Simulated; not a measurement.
## Run report: In15BiO24 (charge +1), single-point calculation (part 1 of 2)

The run: single-point calculation of In15BiO24 (defect cell, 40 atoms in the cell, total charge +1). Method and program: DFT, PBE, plane waves, PAW, spin-polarised.

The structure derives from a Materials Project entry. Some settings of this run were made unusual or wrong on purpose.

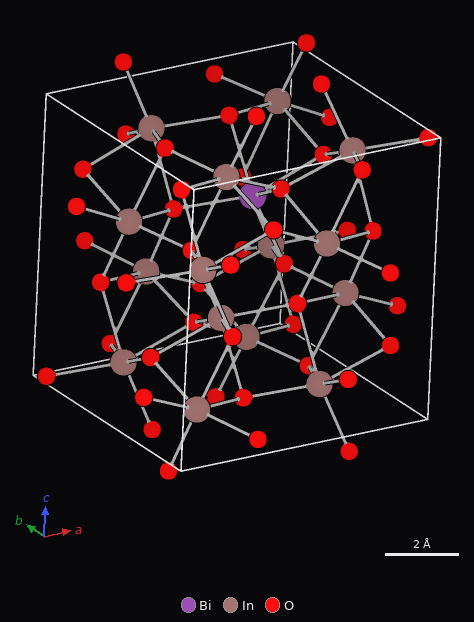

**Figure 1.** The structure (ball-and-stick view of the cell of the calculation, seen at an oblique angle; bonded neighbours outside the cell are drawn too). An atom can appear more than once, as a periodic image. Near neighbours in the periodic cell (some may lie outside the picture): Bi has 6 O at 2.22 to 2.30 Å; In has 6 O at 2.12 to 2.33 Å; O has 4 In at 2.12 to 2.30 Å; O has 1 Bi at 2.22 to 2.30 Å and 3 In at 2.17 to 2.33 Å.

**Input file**
```yaml
crystal:
  lattice:
    - [-5.5752353406, -3.2188636247, 4.9190313798]
    - [5.5752353406, -3.2188636247, 4.9190313798]
    - [0.0, 6.4377272494, 4.9190313798]
  atoms:
    - { symbol: Bi, position: [0.6415536085, 0.6418738123, 0.641989369], spin: 0.143 }
    - { symbol: In, position: [0.1420844855, 0.143319072, 0.6398431643] }
    - { symbol: In, position: [0.1430061654, 0.6397485948, 0.1425079228] }
    - { symbol: In, position: [0.6394285567, 0.1424176386, 0.1434529421] }
    - { symbol: In, position: [0.8619857991, 0.8623346243, 0.8624488707] }
    - { symbol: In, position: [0.3512727912, 0.3552021482, 0.8591706783] }
    - { symbol: In, position: [0.3548847681, 0.8590706334, 0.3517080106] }
    - { symbol: In, position: [0.8587688743, 0.3515879461, 0.355313412] }
    - { symbol: In, position: [0.3569575783, 0.3572848076, 0.3573723409] }
    - { symbol: In, position: [0.8615892736, 0.8602405378, 0.3511163583] }
    - { symbol: In, position: [0.8599175507, 0.3509997057, 0.8620171605] }
    - { symbol: In, position: [0.3506668599, 0.861887266, 0.8603305438] }
    - { symbol: In, position: [0.1434089711, 0.1437040533, 0.1438086682] }
    - { symbol: In, position: [0.6424049664, 0.6416379479, 0.1405105105] }
    - { symbol: In, position: [0.6413043955, 0.1403883784, 0.6428257553] }
    - { symbol: In, position: [0.1400451343, 0.6427074709, 0.6417337232] }
    - { symbol: O, position: [0.6017633281, 0.2505767046, 0.4001412896] }
    - { symbol: O, position: [0.1017846117, 0.7491013523, 0.3975659829] }
    - { symbol: O, position: [0.1021327115, 0.246228261, 0.8980125829] }
    - { symbol: O, position: [0.5999800343, 0.7552341023, 0.89678058], spin: 0.143 }
    - { symbol: O, position: [0.2502450439, 0.4000249035, 0.6021749324] }
    - { symbol: O, position: [0.7549140624, 0.8966728981, 0.6004265848], spin: 0.143 }
    - { symbol: O, position: [0.748804875, 0.3974657927, 0.1022211983] }
    - { symbol: O, position: [0.245914229, 0.8978948901, 0.1025517841] }
    - { symbol: O, position: [0.3997330221, 0.6020835395, 0.2506958606] }
    - { symbol: O, position: [0.8976066451, 0.1024481493, 0.2463484736] }
    - { symbol: O, position: [0.8963342884, 0.6003056374, 0.7553542874], spin: 0.143 }
    - { symbol: O, position: [0.3971427342, 0.1020878386, 0.7492127471] }
    - { symbol: O, position: [0.3922174045, 0.7584636865, 0.6006566707], spin: 0.143 }
    - { symbol: O, position: [0.8961373311, 0.2501266234, 0.6030459116] }
    - { symbol: O, position: [0.8979789493, 0.7480466648, 0.1014303194] }
    - { symbol: O, position: [0.3969388635, 0.2496517676, 0.1024220481] }
    - { symbol: O, position: [0.6002221772, 0.3925452654, 0.7585828195], spin: 0.143 }
    - { symbol: O, position: [0.1009717921, 0.8983073002, 0.7481474368] }
    - { symbol: O, position: [0.1020017436, 0.3972592131, 0.2497469558] }
    - { symbol: O, position: [0.6026263961, 0.8964617508, 0.2502618546] }
    - { symbol: O, position: [0.7581801427, 0.6005457487, 0.3926807768], spin: 0.143 }
    - { symbol: O, position: [0.249333898, 0.1023127932, 0.3973515077] }
    - { symbol: O, position: [0.2497972896, 0.602936235, 0.8965621845] }
    - { symbol: O, position: [0.747717971, 0.1013197664, 0.8984375226] }
  host:
    lattice:
      - [2.7876176703, 1.6094318124, 4.9190313798]
      - [-2.7876176703, 1.6094318124, 4.9190313798]
      - [0.0, -3.2188636247, 4.9190313798]
    atoms:
      - { symbol: In, position: [0.6427970986, 0.6427970986, 0.6427970986] }
      - { symbol: In, position: [0.8572029014, 0.8572029014, 0.8572029014] }
      - { symbol: In, position: [0.3572029014, 0.3572029014, 0.3572029014] }
      - { symbol: In, position: [0.1427970986, 0.1427970986, 0.1427970986] }
      - { symbol: O, position: [0.0465672018, 0.75, 0.4534327982] }
      - { symbol: O, position: [0.75, 0.4534327982, 0.0465672018] }
      - { symbol: O, position: [0.4534327982, 0.0465672018, 0.75] }
      - { symbol: O, position: [0.9534327982, 0.25, 0.5465672018] }
      - { symbol: O, position: [0.5465672018, 0.9534327982, 0.25] }
      - { symbol: O, position: [0.25, 0.5465672018, 0.9534327982] }
total_charge: 1
basis:
  ecutwfc: 420
  xc_grid: 2
kpoints:
  mp_grid: { grid: [2, 2, 2], shift: [0.5, 0.5, 0.5] }
hamiltonian:
  xc: pbe
scf:
  occupations: { method: gaussian, width: 0.01 }
  max_iter: 75
output:
  forces: true
  eigenvalues: true
magnetization:
  spin_polarized: true
  initial_magnetization: 15
```

Run on 4 threads of Intel Xeon (Sapphire Rapids), 32 GiB of memory available, shared host.

Run as:
```bash
dft run input.yaml --threads 4 --pin off --max-ram 10240MiB --backend cpu --events-out ev --progress --plain --runs-dir out
```

**Output**
```
Engine: dft, x86_64-unknown-linux-gnu
Pseudopotentials: kind: paw
Pseudopotential: Bi, paw, valence charge 15, recommended cutoff 420 eV (normal), Bi.paw
Pseudopotential: In, paw, valence charge 13, recommended cutoff 420 eV (normal), In.paw
Pseudopotential: O, paw, valence charge 6, recommended cutoff 420 eV (normal), O.paw
Functional definition: PBE
  parameter kappa = 0.804
  parameter beta = 0.06672455060314922
  exchange = pbe_x(kappa = kappa, mu = beta*pi^2/3)
  correlation = pbe_c(beta = beta)
Crystal: 40 atoms, lattice volume = 529.659 Å³
Basis set: ecut = 420 eV, 10397 PW (Γ), exchange–correlation on 120×120×120 points (8 copies of the dense FFT grid, shifted against one another)
Bands: 224, of which v1, the nominal top of the filled ones, is band 177 counted from 1 (176 counted from 0)
Symmetry: 1 space group operations
Space group: P1 (ITA 1), of the structure as read, at distance tolerance 8.1e-5 Å
Magnetic group: BNS 1.1 (UNI 1), of the structure as read, at distance tolerance 8.1e-5 Å
k-points: 4 of 8 (time reversal used)
Non-local potential: Bi, projectors of the file, l = 0: 2, l = 1: 2, l = 2: 2, l = 3: 2
Non-local potential: In, projectors of the file, l = 0: 2, l = 1: 2, l = 2: 2, l = 3: 2
Non-local potential: O, projectors of the file, l = 0: 2, l = 1: 2, l = 2: 1
PAW form: soft (Blöchl's): semilocal exchange-correlation on the pseudo side does not see the compensation charge
PAW one-centre angular grid: Bi, 590 points (default); XC on 64 Gauss nodes
PAW one-centre angular grid: In, 590 points (default); XC on 64 Gauss nodes
PAW one-centre angular grid: O, 110 points (default); XC on 64 Gauss nodes
Initial density: superposition of atomic densities (chi_scale 0.1, normalization cell, long waves kept (reshape's long-wave potential 0.10 eV rms))
Starting moments: Σ|m| = 15 μB on 40 of 40 sites
Initial wavefunctions: pseudopotential atomic-orbital guess
Functional: x = pbe(κ = 0.804, μ = 0.2195149727645171), c = pbe(β = 0.06672455060314922)
SCF iter   1: F=—  HF=-109997.983619 eV  |F-HF|=—  |Δ(HF+E_count)|=         —  Δρ=5.90e-2 (↑2.91e-2 ↓5.90e-2)  dr2=2.25e1  dr2_m=3.92e0  M=1.000 μB ∫|m|=2.121 μB  β_m=0.30  ethr=3.10e-3  ⟨swp⟩=6.0  Hψ=6663  notcnv=0  defer=2
preconditioner: auto → Resta (q_TF=auto, 2.550 Å⁻¹)  ε∞=4.1  [insulator: Δε(μ)=0.173 eV  Ē_g=17.273 eV  σ=0.010 eV  W_gap=1.00  n_scr=152 (ndim 8)  ℏωp=30.3 eV  f_vac=0.000  D(μ)=0.00/eV (n_scr^D=0)  ε∞_Penn≈4.1]
spin=Collinear: Resta preconditioning applied to the charge; magnetization (m = ρ↑ − ρ↓) channel mixes plain (no charge-response kernel on spin).
SCF iter   2: F=—  HF=-109994.898343 eV  |F-HF|=—  |Δ(HF+E_count)|=    3.09e0  Δρ=3.93e-2 (↑2.30e-2 ↓3.93e-2)  dr2=9.84e0  dr2_m=2.04e0  M=1.000 μB ∫|m|=1.972 μB  β_m=0.30  ethr=3.10e-3  ⟨swp⟩=2.0  Hψ=2145  notcnv=0  defer=299
SCF iter   3: F=—  HF=-109992.487107 eV  |F-HF|=—  |Δ(HF+E_count)|=    2.41e0  Δρ=1.75e-2 (↑1.75e-2 ↓1.52e-2)  dr2=6.35e-1  dr2_m=1.06e0  M=1.000 μB ∫|m|=1.827 μB  β_m=0.30  ethr=2.79e-3  ⟨swp⟩=3.4  Hψ=2802  notcnv=0  defer=299
SCF iter   4: F=—  HF=-109992.591402 eV  |F-HF|=—  |Δ(HF+E_count)|=   1.04e-1  Δρ=1.20e-2 (↑1.20e-2 ↓1.04e-2)  dr2=1.65e-1  dr2_m=5.63e-1  M=1.000 μB ∫|m|=1.656 μB  β_m=0.30  ethr=1.80e-4  ⟨swp⟩=2.4  Hψ=2175  notcnv=0  defer=284
SCF iter   5: F=—  HF=-109992.726891 eV  |F-HF|=—  |Δ(HF+E_count)|=   1.35e-1  Δρ=8.08e-3 (↑8.08e-3 ↓7.88e-3)  dr2=3.62e-2  dr2_m=2.99e-1  M=1.000 μB ∫|m|=1.532 μB  β_m=0.30  ethr=4.68e-5  ⟨swp⟩=2.0  Hψ=2176  notcnv=0  defer=284
SCF iter   6: F=—  HF=-109992.798933 eV  |F-HF|=—  |Δ(HF+E_count)|=   7.20e-2  Δρ=5.85e-3 (↑5.71e-3 ↓5.85e-3)  dr2=4.15e-3  dr2_m=1.61e-1  M=1.000 μB ∫|m|=1.434 μB  β_m=0.30  ethr=1.02e-5  ⟨swp⟩=3.9  Hψ=3023  notcnv=0  defer=284
SCF iter   7: F=—  HF=-109992.826662 eV  |F-HF|=—  |Δ(HF+E_count)|=   2.77e-2  Δρ=4.31e-3 (↑4.20e-3 ↓4.31e-3)  dr2=1.31e-3  dr2_m=8.76e-2  M=1.000 μB ∫|m|=1.355 μB  β_m=0.30  ethr=1.18e-6  ⟨swp⟩=2.0  Hψ=2968  notcnv=0  defer=284
Mixer restart at iter 7: flushing history
spin-set hold released at iteration 7 (site moments contracting): the magnetisation degrees of freedom join the quasi-Newton model from the next iteration; the mixer history was flushed
SCF iter   8: F=—  HF=-109992.841354 eV  |F-HF|=—  |Δ(HF+E_count)|=   1.47e-2  Δρ=3.19e-3 (↑3.12e-3 ↓3.19e-3)  dr2=7.97e-4  dr2_m=4.82e-2  M=1.000 μB ∫|m|=1.293 μB  β_m=0.65  ethr=3.71e-7  ⟨swp⟩=2.0  Hψ=2884  notcnv=0  defer=284
SCF iter   9: F=—  HF=-109992.860307 eV  |F-HF|=—  |Δ(HF+E_count)|=   1.90e-2  Δρ=2.79e-4 (↑2.79e-4 ↓2.55e-4)  dr2=8.30e-5  dr2_m=3.27e-4  M=1.000 μB ∫|m|=1.107 μB  β_m=0.82  ethr=2.26e-7  ⟨swp⟩=3.0  Hψ=3320  notcnv=0  defer=284
SCF iter  10: F=—  HF=-109992.861346 eV  |F-HF|=—  |Δ(HF+E_count)|=   1.04e-3  Δρ=1.12e-4 (↑1.09e-4 ↓1.12e-4)  dr2=1.45e-4  dr2_m=2.07e-5  M=1.000 μB ∫|m|=1.089 μB  β_m=0.78  ethr=2.35e-8  ⟨swp⟩=2.1  Hψ=3165  notcnv=0  defer=284
SCF iter  11: F=—  HF=-109992.861340 eV  |F-HF|=—  |Δ(HF+E_count)|=   5.35e-6  Δρ=5.12e-5 (↑4.19e-5 ↓5.12e-5)  dr2=3.27e-5  dr2_m=1.78e-6  M=1.000 μB ∫|m|=1.086 μB  β_m=0.68  ethr=2.35e-8  ⟨swp⟩=2.0  Hψ=2880  notcnv=0  defer=284
SCF iter  12: F=—  HF=-109992.861351 eV  |F-HF|=—  |Δ(HF+E_count)|=   1.09e-5  Δρ=1.73e-5 (↑1.73e-5 ↓1.34e-5)  dr2=3.58e-6  dr2_m=1.41e-7  M=1.000 μB ∫|m|=1.085 μB  β_m=0.59  ethr=9.26e-9  ⟨swp⟩=2.0  Hψ=2792  notcnv=0  defer=284
SCF iter  13: F=—  HF=-109992.861351 eV  |F-HF|=—  |Δ(HF+E_count)|=   9.10e-8  Δρ=4.24e-6 (↑3.65e-6 ↓4.24e-6)  dr2=4.04e-7  dr2_m=2.00e-8  M=1.000 μB ∫|m|=1.085 μB  β_m=0.80  ethr=1.01e-9  ⟨swp⟩=2.0  Hψ=2449  notcnv=0  defer=284
SCF iter  14: F=—  HF=-109992.861351 eV  |F-HF|=—  |Δ(HF+E_count)|=   4.74e-7  Δρ=2.53e-6 (↑2.53e-6 ↓2.38e-6)  dr2=1.27e-7  dr2_m=6.31e-10  M=1.000 μB ∫|m|=1.085 μB  β_m=0.66  ethr=2.83e-11  ⟨swp⟩=12.2  Hψ=9071  notcnv=0
SCF iter  15: F=—  HF=-109992.861351 eV  |F-HF|=—  |Δ(HF+E_count)|=   9.24e-9  Δρ=6.69e-7 (↑6.11e-7 ↓6.69e-7)  dr2=5.20e-9  dr2_m=1.01e-9  M=1.000 μB ∫|m|=1.085 μB  β_m=0.73  ethr=2.83e-11  ⟨swp⟩=3.0  Hψ=3816  notcnv=0
SCF iter  16: F=-109992.861351 eV  HF=-109992.861351 eV  |F-HF|=1.16e-10  |Δ(HF+E_count)|=   4.55e-9  Δρ=2.24e-7 (↑2.24e-7 ↓2.22e-7)  dr2=5.62e-10  dr2_m=1.22e-10  M=1.000 μB ∫|m|=1.085 μB  ethr=1.47e-12  ⟨swp⟩=2.0  Hψ=3236  notcnv=0
SCF 1 converged in 16 iterations: F = -109992.861351 eV  dr2 = 5.62e-10
  greatest PAW one-centre occupation: 0.993 electrons in one spin orbital (limit 2), on the Bi atom at site 0 (counted from 0), in its partial waves of l = 2
```

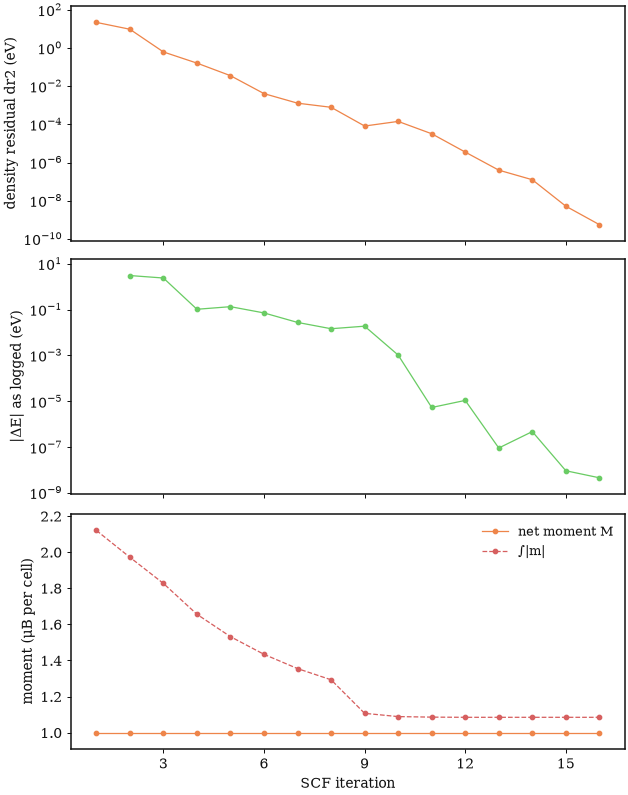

**Figure 2.** Convergence of the self-consistent field: density residual dr2, size of the energy change and magnetic moment against the SCF iteration. The residual falls almost steadily, with no more than small rises. The net moment stays at 1.0 μB per cell.

```
SCF converged after 16 iterations
Magnetization: 1.0000 μB (177.0000 up, 176.0000 down)
Absolute magnetization: 1.0809 μB (∫|ρ↑−ρ↓|, with the PAW one-centre terms)
Spin contamination: 0.0017 ħ² per cell (⟨S²⟩ above its minimum at these occupations)
Per-site moments (μB) at R_I (Å): [(0.09729995294078302, 0.915053969074382), (0.00016070962415813244, 0.8830837700407063), (0.00016074943664359667, 0.88306365332454), (0.00016067857484545196, 0.883075005224567), (0.0005598797020496962, 0.8782030651231432), (0.0008858828404607971, 0.8863981751924371), (0.000886132718522359, 0.8863558088325567), (0.0008865356031471786, 0.8863639599001629), (0.00030644072406354415, 0.8904953988676645), (0.0003301552185555089, 0.8764549700506713), (0.0003300246014209194, 0.8764699004173934), (0.0003299689698253488, 0.8764735272964616), (0.00019027948629145034, 0.8879329781507561), (0.00164900696091577, 0.8855790600659112), (0.0016499367568036665, 0.8855387787122903), (0.001649834644146945, 0.8855421667068936), (0.0025086968717533127, 0.8862677661012969), (0.009747980228105413, 0.8842959333929431), (0.0025775927358980865, 0.8764699004173934), (0.07400035741949712, 0.8952784216793479), (0.0025090423026694394, 0.8862863551928696), (0.07397964579219836, 0.8952359153372155), (0.009740416603855774, 0.8843009036707596), (0.002577145832924644, 0.8764735272964616), (0.002509531153498156, 0.8862343164164392), (0.0025773025556104245, 0.8764549700506713), (0.07396458517378353, 0.8952370670579478), (0.009742458981991407, 0.8843033353455432), (0.1462258664612783, 0.8931804652692803), (0.007007610930050746, 0.8903886702154229), (0.014452398845581168, 0.8782200030131471), (0.005732354471235015, 0.883075005224567), (0.1461847321834578, 0.8931682224413103), (0.014456209132448671, 0.8782395789634678), (0.0057353467313166285, 0.88306365332454), (0.007006901062571361, 0.8904130457313396), (0.14623558448970894, 0.8932087127097856), (0.005732428090178204, 0.8830837700407063), (0.007005000029997238, 0.8904219442330218), (0.014455825872058316, 0.8782030651231432)]
Free energy (F): -109992.861351 eV
Harris-Foulkes:  -109992.861351 eV  (|F-HF|=1.16e-10)
Internal energy: -109992.861351 eV  (E = F + TS)
E sigma→0 (E₀):  -109992.861351 eV
Fermi energy:    9.619088 eV
--- Per-component energies (eV) ---
  E_band       = -95.448901
  E_kinetic    = 8154.769260
  E_local      = -24297.001466  (includes V_loc(G=0)·N_el)
  E_nonlocal   = 7285.303526
  E_hartree    = 9219.598979
  E_xc         = -5113.702281
  E_vxc        = -3850.494521  (∫ρ·V_xc dr)
  E_paw        = -76868.824045  (= ΣΔE_a)
  E_vpaw       = -5827.280616  (= ΣTr[D̂ρ^β])
  E_aug_tail   = 0.057639  (compensation charges beyond the density's cutoff)
  E_ewald      = -28373.062963
  E_smearing   = -0.000000  (= −TS)
  E_closure    = 0.000000  (closes the sum)
  E_deformation_potential = 17.179446  (in the stress; not in F)
  Σ components = -109992.861351   (vs F -109992.861351, Δ=0.00e0)
```

The run behind this (40 atoms in its input) took 38 s on 4 threads of Intel Xeon Platinum 8488C (Sapphire Rapids). The machine was shared, so the time is rough. The program was a development build.
